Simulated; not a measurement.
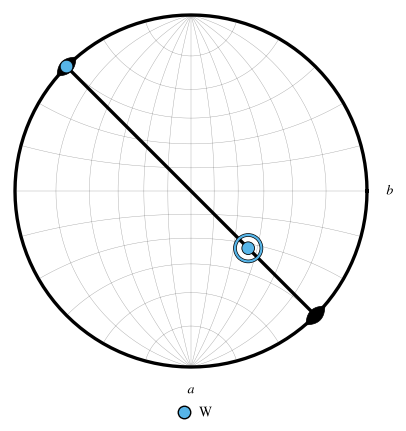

Directions from one oxygen atom at (0.279, 0.279, 0) to its bonded neighbours, in stereographic projection down c (filled: above the plane of the page or in it, open: below). Crystal: WO2, coordinates from a relaxation at fixed volume with DFT PBE, scalar-relativistic, plane waves, PAW. Geometry calculated from the standardised cell; symmetry tolerance 0.002 Å.

Neighbours are counted up to 2.45 Å for W. The symmetry elements of the site are drawn in: heavy lines are mirror planes (a heavy rim: a mirror in the plane of the page); lens, triangle, square and hexagon are 2-, 3-, 4- and 6-fold axes, a lens in an open square is −4, a triangle in an open hexagon −6; thin dashed diameters join the ends of axes that lie in the page; a small open circle marks inversion.

```yaml
crystal:
  lattice:
    - [4.85461, 0.00000, 0.00000]
    - [0.00000, 4.85461, 0.00000]
    - [0.00000, 0.00000, 2.60290]
  atoms:
    - { symbol: W, position: [0.00000, 0.00000, 0.00000] }
    - { symbol: W, position: [0.50000, 0.50000, 0.50000] }
    - { symbol: O, position: [0.27909, 0.27909, 0.00000] }
    - { symbol: O, position: [0.22091, 0.77909, 0.50000] }
    - { symbol: O, position: [0.72091, 0.72091, 0.00000] }
    - { symbol: O, position: [0.77909, 0.22091, 0.50000] }
```

**How many neighbours are there, and at what angles?**

3: 1 W at 1.92 Å, 2 W at 2.00 Å. Angles between bonds: 81° (1×), 139° (2×).

**What is the site's symmetry in the crystal?**

Point group mm2 (C2v), order 4: one twofold axis, two mirror planes. In P4_2/mnm (No. 136) this is Wyckoff position 4f.

Run time: the PBE fixed-volume relaxation behind this (6 atoms in its input) took 51 s (wall time) on one thread (processor not recorded). The program was a development build.
